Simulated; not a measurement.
## Electronic structure of Al16CuN16 (cell with a defect) in real space

Input file:

```
crystal:
  lattice:
    - [4.4031742003, -4.4031742003, 4.4031742003]
    - [-4.4031742003, 4.4031742003, 4.4031742003]
    - [-4.4031742003, -4.4031742003, -4.4031742003]
  atoms:
    - { symbol: Al, position: [0.2538078855, 0.7536561415, 0.0033871302] }
    - { symbol: Al, position: [0.5015128804, 0.7454340797, 0.7498817041] }
    - { symbol: Al, position: [0.720577171, 0.7192237244, 0.470172803] }
    - { symbol: Al, position: [0.0003127726, -0.0010596134, 1.0295696927] }
    - { symbol: Al, position: [0.2800221499, -0.001046015, 0.7498913237] }
    - { symbol: Al, position: [0.0002929516, 0.7454353386, 0.2510929782] }
    - { symbol: Al, position: [0.7550175475, 0.2524401758, 0.0033829822] }
    - { symbol: Al, position: [0.5015110842, -0.0010609596, 0.496371114] }
    - { symbol: Al, position: [0.7467998387, -0.0010614866, 0.2510952056] }
    - { symbol: Al, position: [0.0002987886, 0.2786454164, 0.7498892546] }
    - { symbol: Al, position: [0.4990861782, 0.4977232862, -0.0048390713] }
    - { symbol: Al, position: [0.2538012321, 0.2524449972, 0.5045932425] }
    - { symbol: Al, position: [0.746794194, 0.5001558954, 0.7498802018] }
    - { symbol: Al, position: [0.4990875275, 0.2442157241, 0.2486692906] }
    - { symbol: Al, position: [0.0003039633, 0.5001532486, 0.4963798823] }
    - { symbol: Al, position: [0.2455788573, 0.4977263424, 0.2486675489] }
    - { symbol: "N", position: [0.2512008721, -0.0010626744, 0.0007744219] }
    - { symbol: "N", position: [0.5162903731, -0.0010638443, 0.7498801806] }
    - { symbol: "N", position: [0.7494039521, -0.0010613964, 0.4989853513] }
    - { symbol: "N", position: [0.0003005351, 0.2498343124, 0.0007752871] }
    - { symbol: "N", position: [0.2511876819, 0.2498324973, 0.749876357] }
    - { symbol: "N", position: [0.0003004707, -0.0010612596, 0.2658503316] }
    - { symbol: "N", position: [0.7502963816, 0.4989354918, -0.0001244518] }
    - { symbol: "N", position: [0.5002984909, 0.2489408283, 0.499882641] }
    - { symbol: "N", position: [0.7503011335, 0.2489375422, 0.2498813477] }
    - { symbol: "N", position: [0.0002999932, 0.5149268294, 0.7498840125] }
    - { symbol: "N", position: [0.5003029082, 0.748938256, -0.0001168454] }
    - { symbol: "N", position: [0.2503040943, 0.4989415526, 0.4998813982] }
    - { symbol: "N", position: [0.749406696, 0.7480489072, 0.7498790162] }
    - { symbol: "N", position: [0.4843071723, 0.4829429026, 0.2338888549] }
    - { symbol: "N", position: [0.000296251, 0.7480416441, 0.4989845157] }
    - { symbol: "N", position: [0.2502962337, 0.7489389619, 0.2498790612] }
    - { symbol: Cu, position: [0.0002977197, -0.0010803028, 0.7498398311], spin: 3.0 }
  host:
    lattice:
      - [0.0, 2.2015871002, 2.2015871002]
      - [2.2015871002, 0.0, 2.2015871002]
      - [2.2015871002, 2.2015871002, 0.0]
    atoms:
      - { symbol: Al, position: [0.0, 0.0, 0.0] }
      - { symbol: "N", position: [0.75, 0.75, 0.75] }
basis:
  ecutwfc: 420
  xc_grid: 2
kpoints:
  mp_grid: { grid: [2, 2, 2], shift: [0.5, 0.5, 0.5] }
hamiltonian:
  xc: pbe
scf:
  occupations: { method: gaussian, width: 0.01 }
output:
  forces: true
  stress: false
  eigenvalues: true
  populations: true
  charged_corrections:
    defect_position: [0.0, 0.0, 0.75]
    epsilon: [[8.6591, 0.0, 0.0], [0.0, 8.6591, 0.0], [0.0, 0.0, 8.6591]]
  write_density: true
  write_potential: true
  elf: true
  volumetric_format: npy
magnetization:
  spin_polarized: true
relax:
  adjacent_minimum: "off"
  f_tol: 0.025
  max_steps: 45
```

Command:

```sh
dft run input.yaml --threads 4 --pin off --max-ram 10240MiB --backend cpu --events-out ev --progress --plain --runs-dir out
```

Spin-polarised.

The calculation used an electronic-structure code, DFT PBE, scalar-relativistic, plane waves, PAW.

The density is the valence pseudo-density of a PAW calculation; it isn't the true density close to the nuclei.

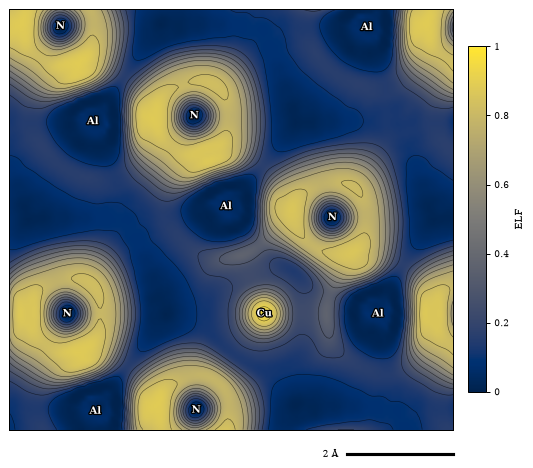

Figure 1. Electron localisation function on the (001) plane of the calculation cell.

**What do the fields say about this system?**

The section cuts through Al, N and Cu sites. Al–N (1.80 Å): the ELF peaks at about 0.85 between the atoms. Al–Cu (2.13 Å): the ELF is about 0.35 at the midpoint. Cu–N (2.21 Å): the ELF peaks at about 0.80 in the valence shell of N, 0.6 Å from its nucleus, and is about 0.20 at the midpoint. Al–N (1.90 Å): the ELF peaks at about 0.90 in the valence shell of N, 0.8 Å from its nucleus, and is about 0.85 at the midpoint. Al–N (2.00 Å): the ELF peaks at about 0.85 in the valence shell of N, 0.7 Å from its nucleus, and is about 0.80 at the midpoint. The features right at Cu lie inside the PAW spheres, where the map follows smoothed inner orbitals and isn't to be read closely.

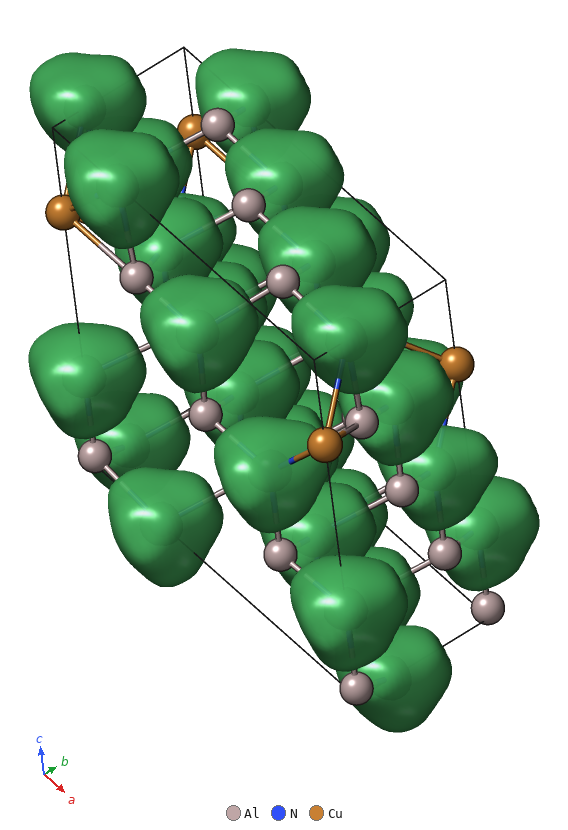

Figure 2. Isosurface of the ELF at 0.65 (green), seen slightly off an axis. Core shells and regions of very low density are left out. Sticks mark near contacts.

**Where are the electrons localised?**

The ELF exceeds this value in 16 regions on N in which the atom's valence shell and bonds are merged, counted in one cell of 33 atoms. Regions shared between cells count once.

**Does the calculation make it a metal, or give it a gap?**

It has no gap at the Fermi level at this level of theory.

Timing: the PBE relaxation behind this (33 atoms in its input) took 21 s of wall time on 4 threads of Intel Xeon 6975P-C (Granite Rapids), with a peak memory of 1.1 GiB. The machine was shared, and the program was a development build.
